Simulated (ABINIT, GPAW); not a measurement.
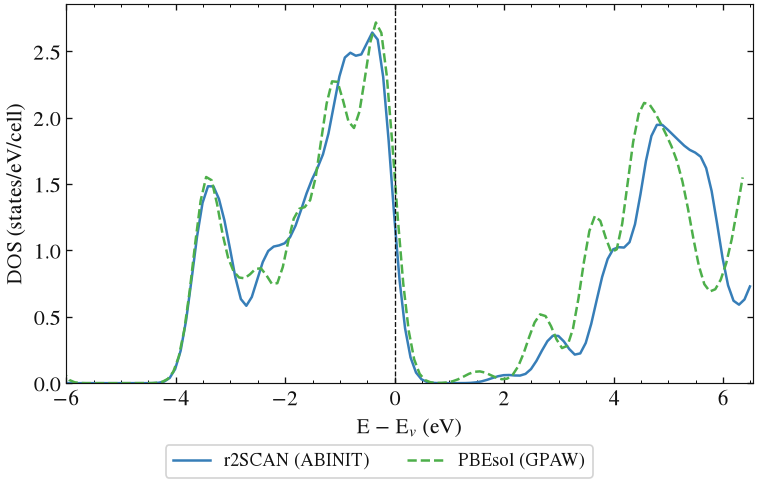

Total densities of states of CdS, space group P3m1 (No. 156), 2 atoms in the cell (a = 4.261 Å, c = 5.804 Å (hexagonal axes)), by two methods on the same cell. The DOS curves are built from the levels of the k mesh with Gaussians 0.55 eV wide, which also blur the band edges; ripples of that width can come from the mesh. Each is counted from its own valence-band top.

**What changes from one method to the other?**

r2SCAN (ABINIT) gives a gap of 1.87 eV and PBEsol (GPAW) gives a gap of 1.40 eV.

Settings. r2SCAN (ABINIT): JTH PAW PBE v2.0, no spin polarisation, no spin-orbit coupling, 7×7×5 k mesh, 707 eV cutoff, Fermi-Dirac smearing of 0.05 eV (ABINIT 10.8.3 (patched build)). PBEsol (GPAW): PAW data sets generated in the run's folder for this functional, no spin polarisation, no spin-orbit coupling, 6×6×4 k mesh, 600 eV cutoff, Fermi-Dirac smearing of 0.05 eV (GPAW 26.7.0).

Gaps are the smallest over all k points computed. The two runs differ in program as well. LDA, GGA and most meta-GGA functionals understate gaps. The usual form of CdS is wurtzite or zincblende. r2SCAN (ABINIT): the PAW data sets were made with another functional.

Wall time with 2 atoms in the input: PBEsol band structure in GPAW, 69 s, on one thread of Arm Neoverse V2. The hosts were shared with other jobs, which can slow a run.
